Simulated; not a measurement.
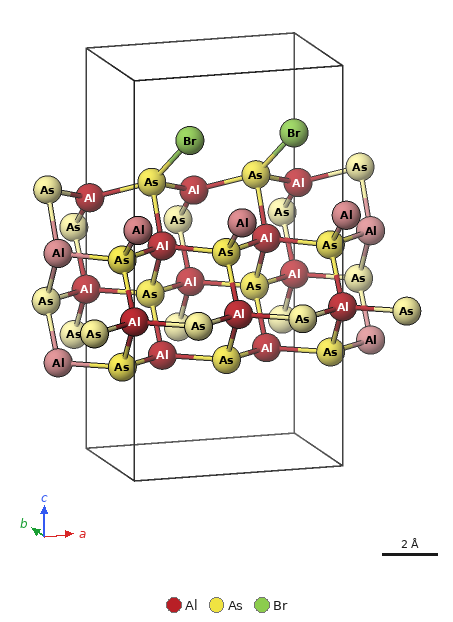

Fig. 1: The input geometry (ball-and-stick view of the 2 × 1 repeat of the cell, with the vacuum cut short, seen slightly off an axis; neighbours outside the cell are drawn fainter).

# Single-point calculation of Al$_{4}$As$_{4}$Br

The run: single-point calculation of Al$_{4}$As$_{4}$Br (slab, 9 atoms in the cell). Method and program: DFT, gga, plane waves, PAW.

The structure derives from an entry of the Crystallography Open Database.

### The input
```yaml
crystal:
  lattice:
    - [4.0125456551, 0.0, 0.0]
    - [0.0, 5.6745964851, 0.0]
    - [0.0, 0.0, 25.0188184827]
  atoms:
    - { symbol: Al, position: [0.5, 0.5, 0.3397442611] }
    - { symbol: As, position: [0.0, 0.25, 0.3397442611] }
    - { symbol: Al, position: [0.0, 0.0, 0.4199348117] }
    - { symbol: As, position: [0.5, 0.75, 0.4199348117] }
    - { symbol: Al, position: [0.5, 0.5024042813, 0.5037422477] }
    - { symbol: As, position: [0.0, 0.2548787323, 0.5003932196] }
    - { symbol: Al, position: [0.0, -0.074376176, 0.5609226276] }
    - { symbol: As, position: [0.5, 0.7192183243, 0.5886095294] }
    - { symbol: Br, position: [0.75, 1.4692183243, 0.6606445897], spin: 1.0 }
basis:
  ecutwfc: 420
kpoints:
  mp_grid: { grid: [7, 5, 1] }
hamiltonian:
  xc: gga
scf:
  occupations: { method: gaussian, width: 0.05 }
  max_iter: 50
output:
  forces: true
  eigenvalues: true
magnetization:
  spin_polarized: true
efield:
  axis: 3
  dipole_correction: true
  ramp_width: 0.04
```

Run as:
```bash
dft run input.yaml --threads 4 --pin off --max-ram 10240MiB --backend cpu --events-out ev --progress --plain --runs-dir out
```

### The program's output
```
Error: YAML parse error: error: line 21 column 7: hamiltonian.xc: unknown variant `gga`, expected one of `lda`, `lda-pw`, `pw92`, `pbe`, `pbesol`, `rpbe`, `revpbe`, `blyp`, `pbe0`, `revpbe0`, `b3lyp`, `b3lyp5`, `hse06`, `wpbeh`, `hiss`, `lc_wpbe`, `cam_b3lyp`, `hf`, `r2scan`, `r2scanh`, `r2scan0`, `r2scan50`
  --> <input>:21:7
   |
19 |   mp_grid: { grid: [7, 5, 1] }
20 | hamiltonian:
21 |   xc: gga
   |       ^ hamiltonian.xc: unknown variant `gga`, expected one of `lda`, `lda-pw`, `pw92`, `pbe`, `pbesol`, `rpbe`, `revpbe`, `blyp`, `pbe0`, `revpbe0`, `b3lyp`, `b3lyp5`, `hse06`, `wpbeh`, `hiss`, `lc_wpbe`, `cam_b3lyp`, `hf`, `r2scan`, `r2scanh`, `r2scan0`, `r2scan50`
22 | scf:
23 |   occupations: { method: gaussian, width: 0.05 }
   |
```

### Outcome

- outcome: refused by the program
- hardware: 4 threads of Intel Xeon (Granite Rapids), 64 GiB of memory available, shared host

### Diagnosis

This input holds a deliberate fault: an unknown functional (`hamiltonian.xc`). The program refused the input: “YAML parse error: error: line 21 column 7: hamiltonian.xc: unknown variant `gga`, expected one of `lda`, `lda-pw`, `pw92`, `pbe`, `pbesol`, `rpbe`, `revpbe`, `blyp`, `pbe0`, `revpbe0`, `b3lyp`, `b3lyp5`, `hse06`, `wpbeh`, `hiss`, `lc_wpbe`, `cam_b3lyp`, `hf`, `r2scan`, `r2scanh`, `r2scan0`, `r2scan50` --> …”

Run time: the run behind this (9 atoms in its input) lasted 0.02 s of wall time on 4 threads of Intel Xeon 6975P-C (Granite Rapids). The machine was shared with other jobs. The program was a development build.
